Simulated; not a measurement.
**Run report: In₃GaN₄ (charge +1), field-gradient calculation (part 2 of 2)**

In₃GaN₄ (P6₃mc, 16 atoms in the cell, total charge +1); DFT, PBE, plane waves, PAW, no spin polarisation; cutoff 420 eV, 6×6×6 k-mesh, Fermi–Dirac smearing of 0.05 eV. The structure derives from a Materials Project entry.

Geometry of the input (Å; fractional positions):
```
6.9715  0.0000  0.0000
-3.4857  6.0375  0.0000
0.0000  0.0000  5.6681
In 0.1696  0.8304  0.4991
In 0.6608  0.8304  0.4991
In 0.1696  0.3392  0.4991
In 0.8304  0.6608  0.9991
In 0.3392  0.1696  0.9991
In 0.8304  0.1696  0.9991
Ga 0.6667  0.3333  0.4994
Ga 0.3333  0.6667  0.9994
N  0.1770  0.8230  0.8858
N  0.6461  0.8230  0.8858
N  0.1770  0.3539  0.8858
N  0.6667  0.3333  0.8461
N  0.3333  0.6667  0.3461
N  0.8230  0.6461  0.3858
N  0.3539  0.1770  0.3858
N  0.8230  0.1770  0.3858
```

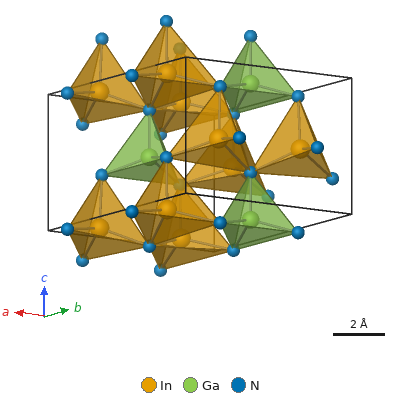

The input geometry (polyhedral view of the cell of the calculation, seen at an oblique angle; polyhedra are completed across the faces of the cell).

### Output, continued
```
  k-point 1: bands = ["-5.8052", "-5.7612", "-5.6084", "-5.5786", "-5.5712", "-5.5672", "-5.5278", "-5.5154", "-4.2801", "-4.2746", "-4.2695", "-4.2506", "-4.2499", "-4.2232", "-4.2198", "-4.2044", "-4.2022", "-4.1870", "-4.1238", "-4.1187", "-4.1158", "-4.0969", "-4.0827", "-4.0810", "-4.0742", "-4.0096", "-4.0054", "-3.9700", "-3.9695", "-3.9525", "-3.9458", "-3.9326", "-3.9236", "-3.9081", "-3.8966", "-3.8915", "-3.8905", "-3.8459", "-3.8341", "-3.8227", "-3.7878", "-2.8014", "-2.5678", "-2.5629", "-2.3882", "-2.1053", "-2.0750", "-1.9936", "3.1126", "3.6434", "3.7654", "3.9678", "4.1069", "4.3245", "4.3374", "5.8928", "6.3880", "6.3930", "6.7463", "6.8039", "7.0996", "7.2292", "7.4897", "7.5678", "7.7083", "7.7914", "7.8464", "7.9958", "8.1397", "8.3004", "8.7187", "8.8089", "10.7068", "12.1553", "12.4382", "12.6121", "12.7856", "13.4285", "13.7594", "13.9106", "15.0679", "15.1163", "15.2739", "15.4280", "15.4791", "16.1184", "16.3901", "17.1682"]
  k-point 2: bands = ["-5.7892", "-5.7734", "-5.5655", "-5.5511", "-5.5383", "-5.5360", "-5.5226", "-5.5129", "-4.2705", "-4.2687", "-4.2635", "-4.2550", "-4.2477", "-4.2252", "-4.2188", "-4.2156", "-4.2056", "-4.2044", "-4.1354", "-4.1301", "-4.1091", "-4.1037", "-4.0425", "-4.0356", "-4.0348", "-4.0008", "-3.9959", "-3.9865", "-3.9846", "-3.9684", "-3.9257", "-3.9215", "-3.9149", "-3.9084", "-3.8882", "-3.8764", "-3.8568", "-3.8457", "-3.8176", "-3.8067", "-3.7313", "-3.3097", "-2.4526", "-2.4434", "-2.3235", "-2.2631", "-2.2313", "-2.1492", "3.2126", "3.4740", "3.7473", "3.8152", "3.9559", "3.9908", "5.0023", "6.0864", "6.6823", "6.8984", "6.9998", "7.1624", "7.2234", "7.3022", "7.4156", "7.4487", "7.5302", "7.6399", "7.8546", "7.9292", "8.2675", "8.4181", "8.4928", "8.6126", "11.4058", "11.8417", "12.5360", "12.6723", "12.7888", "13.0858", "13.1629", "13.2917", "15.3451", "15.3826", "15.5162", "15.5618", "15.7728", "16.1138", "16.4145", "16.5245"]
  k-point 35: bands = ["-5.7608", "-5.7542", "-5.5682", "-5.5602", "-5.5294", "-5.5146", "-5.5096", "-5.4803", "-4.2629", "-4.2542", "-4.2326", "-4.2221", "-4.2188", "-4.2078", "-4.1906", "-4.1890", "-4.1848", "-4.1701", "-4.1326", "-4.1229", "-4.1107", "-4.0989", "-4.0737", "-4.0688", "-4.0530", "-4.0429", "-4.0170", "-4.0082", "-3.9954", "-3.9946", "-3.9603", "-3.9559", "-3.9269", "-3.9244", "-3.9146", "-3.9121", "-3.8903", "-3.8772", "-3.8418", "-3.8238", "-3.4057", "-3.0871", "-2.9660", "-2.6866", "-2.3864", "-2.3321", "-2.1929", "-2.1309", "3.6238", "3.8280", "4.1330", "4.2749", "4.5198", "4.8317", "4.9574", "5.5556", "6.1945", "6.2231", "6.6122", "6.6167", "6.7938", "6.9984", "7.3505", "7.4943", "7.6489", "7.6570", "7.7875", "7.8280", "7.9669", "8.0241", "8.1541", "8.3001", "12.0763", "12.4930", "12.7806", "13.2063", "13.5298", "13.7524", "13.9797", "14.0504", "15.1236", "15.3496", "15.4753", "15.6498", "15.7018", "15.7327", "16.1351", "16.4293"]
--- Löwdin populations: 16 sites ---
  site symbol       q [e]
     0     In     12.0448
     1     In     12.0447
     2     In     12.0447
     3     In     12.0447
     4     In     12.0447
     5     In     12.0448
     6     Ga     12.2485
     7     Ga     12.2485
     8      N      5.7415
     9      N      5.7416
    10      N      5.7416
    11      N      5.7513
    12      N      5.7513
    13      N      5.7416
    14      N      5.7416
    15      N      5.7415
  spilling = 0.001977 (of n_electrons = 143.000000)
```

### File rho_z.tsv
```
# z_ang	rho[e/angstrom^3]
# format = dft-planar-average/11
# lattice	6.971469947	-0.000000000	0.000000000
# lattice	-3.485734974	6.037470076	0.000000000
# lattice	0.000000000	0.000000000	5.668100000
# sites	16
# site	49	-1.712098904	5.013460814	2.828835348
# site	49	1.712098904	5.013460814	2.828835348
# site	49	0.000000000	2.048018524	2.828835348
# site	49	3.485734974	3.989451552	5.662885348
# site	49	1.773636069	1.024009262	5.662885348
# site	49	5.197833878	1.024009262	5.662885348
# site	31	3.485734974	2.012490025	2.830558450
# site	31	0.000000000	4.024980051	5.664608450
# site	7	-1.635233219	4.969082390	5.020627269
# site	7	1.635233219	4.969082390	5.020627269
# site	7	0.000000000	2.136775372	5.020627269
# site	7	3.485734974	2.012490025	4.795603699
# site	7	0.000000000	4.024980051	1.961553699
# site	7	3.485734974	3.900694704	2.186577269
# site	7	1.850501754	1.068387686	2.186577269
# site	7	5.120968193	1.068387686	2.186577269
0.000000	1.382741e0
0.141703	1.194684e0
0.283405	8.737729e-1
0.425107	5.750268e-1
0.566810	3.603696e-1
0.708512	2.274365e-1
0.850215	1.581805e-1
0.991917	1.317894e-1
1.133620	1.325110e-1
1.275322	1.546195e-1
1.417025	1.990927e-1
1.558728	2.686344e-1
1.700430	3.622283e-1
1.842132	4.701449e-1
1.983835	5.775276e-1
2.125538	6.830547e-1
2.267240	8.017597e-1
2.408942	9.522170e-1
2.550645	1.145851e0
2.692347	1.336426e0
2.834050	1.382741e0
2.975753	1.194684e0
3.117455	8.737729e-1
3.259157	5.750268e-1
3.400860	3.603696e-1
3.542562	2.274365e-1
3.684265	1.581805e-1
3.825968	1.317894e-1
3.967670	1.325110e-1
4.109373	1.546195e-1
4.251075	1.990927e-1
4.392778	2.686344e-1
4.534480	3.622283e-1
4.676182	4.701449e-1
4.817885	5.775276e-1
4.959587	6.830547e-1
5.101290	8.017597e-1
5.242993	9.522170e-1
5.384695	1.145851e0
5.526397	1.336426e0
```

### File v_z.tsv
```
# z_ang	v_es[eV]	v_tot[eV]
# format = dft-planar-average/11
# xc	pbe
# density_cutoff_ev	1680
# datasets	In=:simpson_from_first_knot:soft	Ga=:simpson_from_first_knot:soft	N=:simpson_from_first_knot:soft
# lattice	6.971469947	-0.000000000	0.000000000
# lattice	-3.485734974	6.037470076	0.000000000
# lattice	0.000000000	0.000000000	5.668100000
# sites	16
# site	49	-1.712098904	5.013460814	2.828835348
# site	49	1.712098904	5.013460814	2.828835348
# site	49	0.000000000	2.048018524	2.828835348
# site	49	3.485734974	3.989451552	5.662885348
# site	49	1.773636069	1.024009262	5.662885348
# site	49	5.197833878	1.024009262	5.662885348
# site	31	3.485734974	2.012490025	2.830558450
# site	31	0.000000000	4.024980051	5.664608450
# site	7	-1.635233219	4.969082390	5.020627269
# site	7	1.635233219	4.969082390	5.020627269
# site	7	0.000000000	2.136775372	5.020627269
# site	7	3.485734974	2.012490025	4.795603699
# site	7	0.000000000	4.024980051	1.961553699
# site	7	3.485734974	3.900694704	2.186577269
# site	7	1.850501754	1.068387686	2.186577269
# site	7	5.120968193	1.068387686	2.186577269
0.000000	3.968264e-1	-1.277485e1
0.141703	1.126662e0	-1.140829e1
0.283405	1.977701e0	-9.706894e0
0.425107	3.245888e0	-7.409914e0
0.566810	4.936626e0	-4.551729e0
0.708512	6.920280e0	-1.471718e0
0.850215	8.893667e0	1.287745e0
0.991917	1.042276e1	3.031823e0
1.133620	1.131258e1	3.838216e0
1.275322	1.162995e1	3.990159e0
1.417025	1.131268e1	3.135836e0
1.558728	1.014288e1	1.218136e0
1.700430	8.137312e0	-1.618506e0
1.842132	5.622331e0	-4.967538e0
1.983835	2.892666e0	-8.507349e0
2.125538	4.869320e-1	-1.171464e1
2.267240	-1.064294e0	-1.399388e1
2.408942	-1.584990e0	-1.504292e1
2.550645	-1.241312e0	-1.492060e1
2.692347	-4.485019e-1	-1.402738e1
2.834050	3.968264e-1	-1.277485e1
2.975753	1.126662e0	-1.140829e1
3.117455	1.977701e0	-9.706894e0
3.259157	3.245888e0	-7.409914e0
3.400860	4.936626e0	-4.551729e0
3.542562	6.920280e0	-1.471718e0
3.684265	8.893667e0	1.287745e0
3.825968	1.042276e1	3.031823e0
3.967670	1.131258e1	3.838216e0
4.109373	1.162995e1	3.990159e0
4.251075	1.131268e1	3.135836e0
4.392778	1.014288e1	1.218136e0
4.534480	8.137312e0	-1.618506e0
4.676182	5.622331e0	-4.967538e0
4.817885	2.892666e0	-8.507349e0
4.959587	4.869320e-1	-1.171464e1
5.101290	-1.064294e0	-1.399388e1
5.242993	-1.584990e0	-1.504292e1
5.384695	-1.241312e0	-1.492060e1
5.526397	-4.485019e-1	-1.402738e1
```

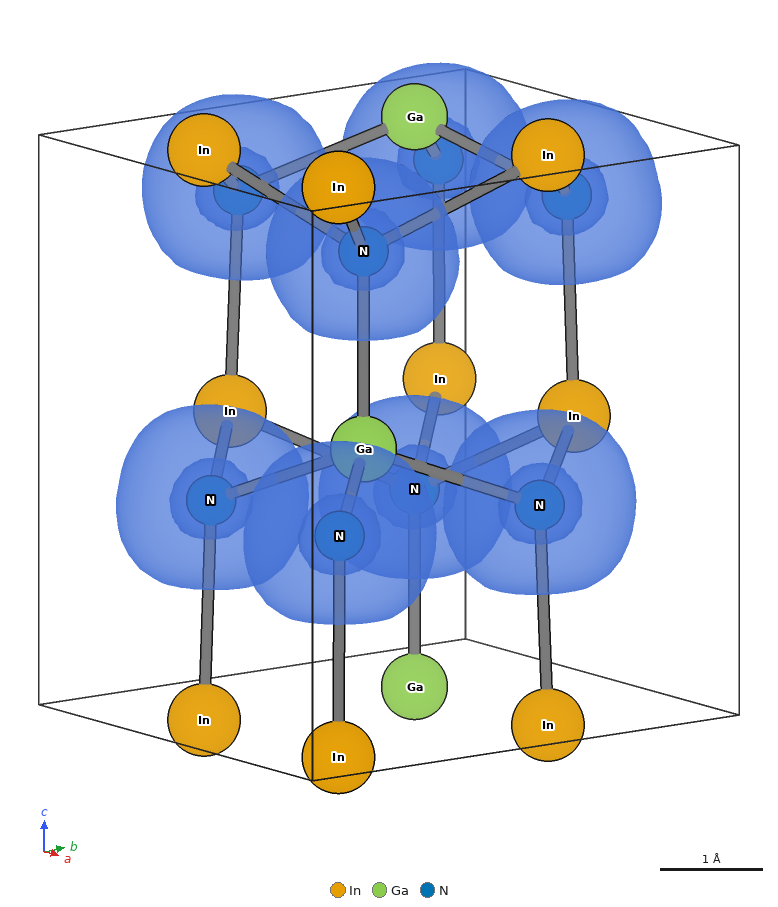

Isosurface of the electron localisation function at 0.65 (blue), seen slightly off an axis. Core shells and regions of very low density are left out. Sticks mark near contacts. The outline is the cell set on symmetry axes. Values along some short contacts: Ga–N (1.97 Å): the ELF is about 0.45 at the midpoint. In–N (2.16 Å): the ELF is about 0.25 at the midpoint; a polar contact without a shared pair, in a metal. The fields are those of the smooth PAW valence density.

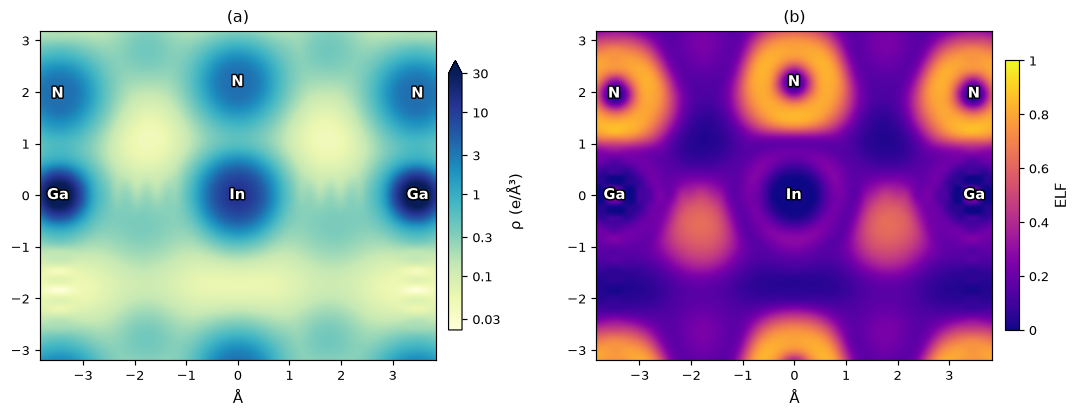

(a) valence electron density; (b) ELF on the (010) plane of the conventional cell. The plane passes through In, Ga and N nuclei. Ga–N (1.97 Å): ρ at the midpoint is about 0.71 e/Å³; the ELF is about 0.45 at the midpoint. Away from the nuclei the density in this plane falls to 0.02 e/Å³ at its lowest.

### Results in brief

| quantity | value |
| --- | --- |
| outcome | converged |
| space group (tolerance 0.01 Å) | P6₃mc (186) |
| electrons treated | 143 |
| free energy | −44234.1065 eV |
| Fermi energy | 8.674 eV |
| pressure | 1.27 GPa |
| field gradient V_zz (10²¹ V/m²) | In 3.04, In 3.04, In 3.04, In 3.04, In 3.04, In 3.04, Ga −0.80, Ga −0.80 (the first 8 of 16 sites) |
| largest force (length of the vector), held atoms and coordinates included | 0.044 eV/Å |
| hardware | 1 thread of AMD EPYC (Zen 5), 64 GiB of memory available, shared host |
| wall time | 32 s |
| peak memory | 0.85 GiB |

Settings noted for this run: scf.mixing.preconditioner = "local_kerker", total_charge = 1, kpoints.mp_grid.shift = [0.5, 0.5, 0.5]. Warnings of the run: the field gradients leave out spin–orbit coupling; the k-point mesh lowers the symmetry that the run can use. The cell holds an odd number of electrons but the run has no spin polarisation.
